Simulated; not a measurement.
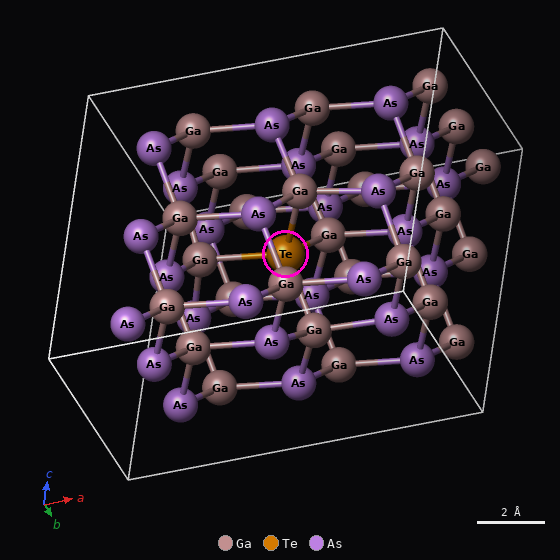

Crystal structure, ball-and-stick style, seen from a general direction. Lines trace the edges of the supercell. The host is GaAs, in a cell of 54 sites, and the cell carries a charge of +1. A ring marks the defect's site.

What defect is present?

Answer. Tellurium on an arsenic site (a substitutional impurity). It is bonded to four Ga in a tetrahedral arrangement at about 2.6 Å.

The atoms were relaxed in the host's cell with DFT LDA, scalar-relativistic, plane waves, PAW.

The LDA relaxation behind this (54 atoms in its input) took 8 min (wall time) on 8 threads of Intel Xeon at 2.5 GHz (Skylake/Cascade Lake), with a peak memory of 16 GiB. The machine was shared, and the program was a development build.
